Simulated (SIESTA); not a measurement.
**Energy of ZnNi along an even scaling of the cell**

System: ZnNi (2 atoms in the cell).
Method: Kohn-Sham DFT of a periodic cell, PBE, PseudoDojo 0.4 standard, converted to PSML, spin-polarised (SIESTA 5.4.2).

The 7 runs differ only in the geometry, by an even scaling of the cell at fixed fractional positions. The structure derives from an entry of the Crystallography Open Database.

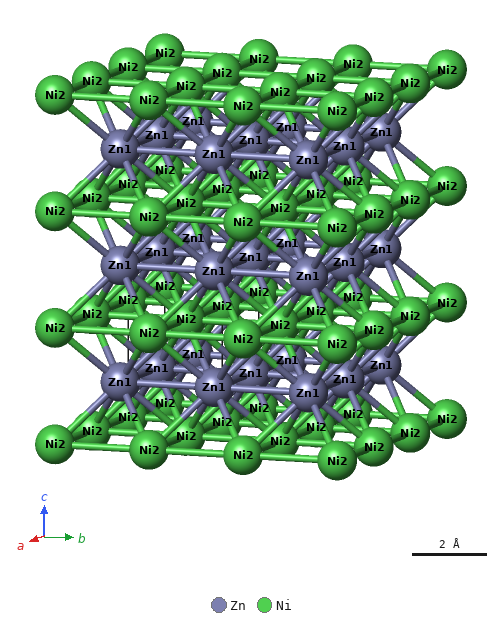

Figure 1. The structure of run 4 (ball-and-stick view of the cell of the calculation, repeated 3 × 3 × 3, seen slightly off an axis; atoms are numbered from 1 in the order of the input).

## Input of run 4
```
SystemName                      ZnNi
SystemLabel                     ZnNi
NumberOfSpecies                 2
NumberOfAtoms                   2
%block ChemicalSpeciesLabel
  1  30 Zn
  2  28 Ni
%endblock ChemicalSpeciesLabel

LatticeConstant                 1.0 Ang
%block LatticeVectors
     2.7541809127     0.0000000000     0.0000000000
     0.0000000000     2.7541809127     0.0000000000
     0.0000000000     0.0000000000     3.2140000000
%endblock LatticeVectors
AtomicCoordinatesFormat         Fractional
%block AtomicCoordinatesAndAtomicSpecies
     0.5000000000     0.5000000000     0.5000000000  1  Zn
     0.0000000000     0.0000000000     0.0000000000  2  Ni
%endblock AtomicCoordinatesAndAtomicSpecies

%block kgrid.MonkhorstPack
   10   0   0  0.0
    0  10   0  0.0
    0   0   8  0.0
%endblock kgrid.MonkhorstPack
XC.Functional                   GGA
XC.Authors                      PBE
PAO.BasisSize                   DZP
PAO.EnergyShift                 0.003 Ry
Mesh.Cutoff                     800 Ry
Spin                            polarized
%block DM.InitSpin
    1   0.000
    2   1.000
%endblock DM.InitSpin
OccupationFunction              FD
ElectronicTemperature           0.05 eV
MaxSCFIterations                200
SCF.MustConverge                false
SCF.Mixer.Method                Pulay
SCF.Mixer.Weight                0.1
SCF.Mixer.History               10
SCF.DM.Tolerance                5.0e-05
SCF.H.Tolerance                 1.0e-03 eV
WriteForces                     true
Charge.Mulliken                 end
%block PAO.Basis
  Zn 5
  n=3 0 2
    2.271 0.000
  n=4 0 2
    6.330 0.000
  n=3 1 2
    2.532 0.000
  n=4 1 1
    6.330
  n=3 2 2
    4.164 0.000
  Ni 5
  n=3 0 2
    2.432 0.000
  n=4 0 2
    7.095 0.000
  n=3 1 2
    2.716 0.000
  n=4 1 1
    7.095
  n=3 2 2
    4.466 0.000
%endblock PAO.Basis
```

Command:
```bash
siesta ZnNi.fdf > ZnNi.out 2>&1
```

Run 6 differs from it as follows:
```diff
-     2.7541809127     0.0000000000     0.0000000000
-     0.0000000000     2.7541809127     0.0000000000
-     0.0000000000     0.0000000000     3.2140000000
+     2.7904242915     0.0000000000     0.0000000000
+     0.0000000000     2.7904242915     0.0000000000
+     0.0000000000     0.0000000000     3.2562943239
```

## Results, with one run withheld

```csv
run,volume per atom (Å³),"free energy per atom, from the lowest run given (meV)",pressure (GPa)
1,11.459,11.63,7.60
2,11.702,2.92,3.78
3,11.946,0.00,0.29
4,12.190,2.02,−2.83
5,12.434,8.22,−5.29
6,12.678,?,?
7,12.921,31.79,−9.97
```

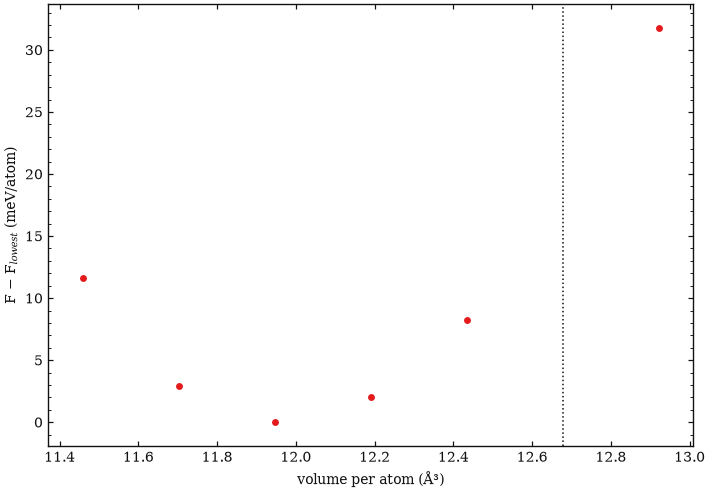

Figure 2. Free energy per atom of the runs given; the dotted line marks run 6.

Fit the runs given and predict run 6.

A cubic polynomial in V^(−2/3) (the Birch–Murnaghan form), fitted to the 6 runs given, misses them by at most 0.07 meV per atom. With x = V^(−2/3) − 0.18981 Å⁻², it reads F = 0.61207 − 966.43 x + 3.5775e+05 x² + 1.4901e+06 x³ (meV per atom). At run 6 it gives 18.40 meV per atom, and the run itself gives 18.21. The slope of the fit gives a pressure −dF/dV of −7.79 GPa there, and the run prints −7.80 GPa. The fit has its minimum at 11.966 Å³ per atom, where V d²F/dV² gives 158 GPa. Cell shape and fractional positions are held, so this is the stiffness under even scaling; the relaxed bulk modulus wasn't computed.

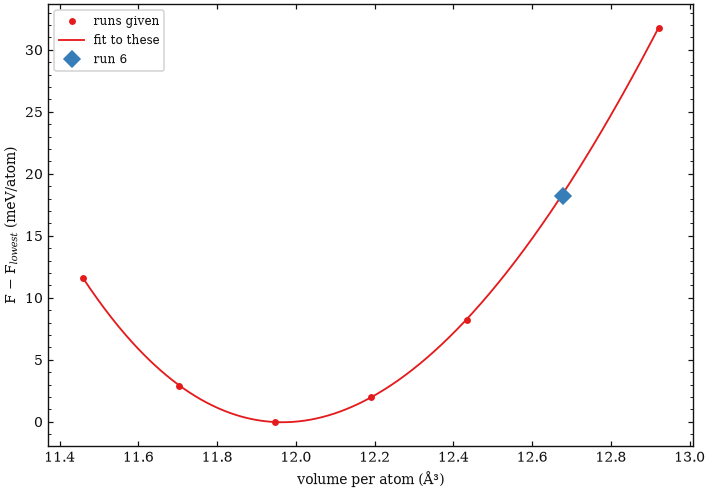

Figure 3. The fit and the withheld run.

## Some lines of the output (run 6)
```
[...]
outcell: Cell volume (Ang**3)        :     25.3550
stepf: Fermi-Dirac step function
siesta: Etot    =    -10230.889577
siesta: FreeEng =    -10230.896123
        iscf     Eharris(eV)        E_KS(eV)     FreeEng(eV)     dDmax    Ef(eV) dHmax(eV)
siesta: E_KS(eV) =           -10253.5618
siesta: E_KS - E_eggbox =    -10253.5618
siesta: Etot    =    -10253.561816
siesta: FreeEng =    -10253.567228
siesta:         Fermi =      -2.599184
siesta: Cell volume =         25.355031 Ang**3
    Orbital volume contribution        =           1.289511 eV
```

Notes on the run: initDM: WARNING: atom 1 has a closed-shell and cannot be polarized. Points of doubt noted for this run: mulliken charges of long orbitals; valence orbitals made in semicore potential. With a small basis of atomic orbitals these values can differ much from converged plane-wave results.

Run times: 7 timed runs behind this (PBE single point; inputs of 2 atoms) took 1.7 to 2.8 min of wall time each (median 2.2 min), on one thread of Intel Xeon at 2.7 GHz. The hosts were shared with other jobs.
